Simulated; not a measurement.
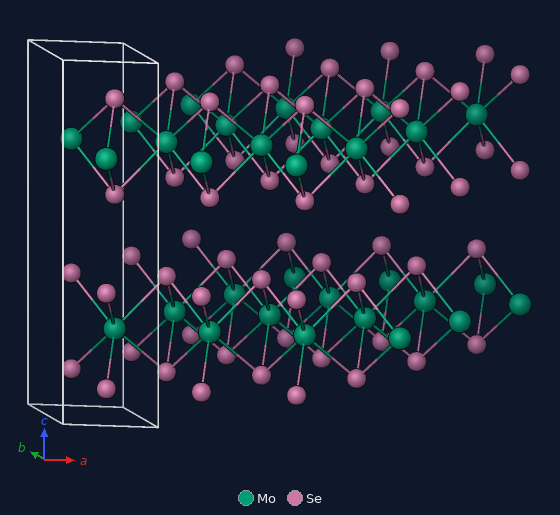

The compound is MoSe2 (space group P6_3/mmc, No. 194), taken as the geometry relaxed with DFT PBE+D3(BJ), scalar-relativistic, plane waves, PAW.

Bonds are taken as Mo–Se below 2.8 Å. Atoms with one bond or none are removed and atoms with two bonds are replaced by edges, until no such atom is left.

What kind of net remains, and which atoms are its nodes?

A binodal (3,6)-connected, two-periodic (layers) net: Se is a 3-connected node; Mo is a 6-connected node, in the ratio 2:1.

Which named net is it?

It is the net of the trigonal-prismatic layers of 2H-MoS2.

How do the layers lie?

The layers lie parallel to (001).

Give the first eight terms of the coordination sequence (nodes one, two, three … edges away).

Se: 3, 13, 9, 24, 15, 36, 21, 48; Mo: 6, 6, 18, 12, 30, 18, 42, 24.
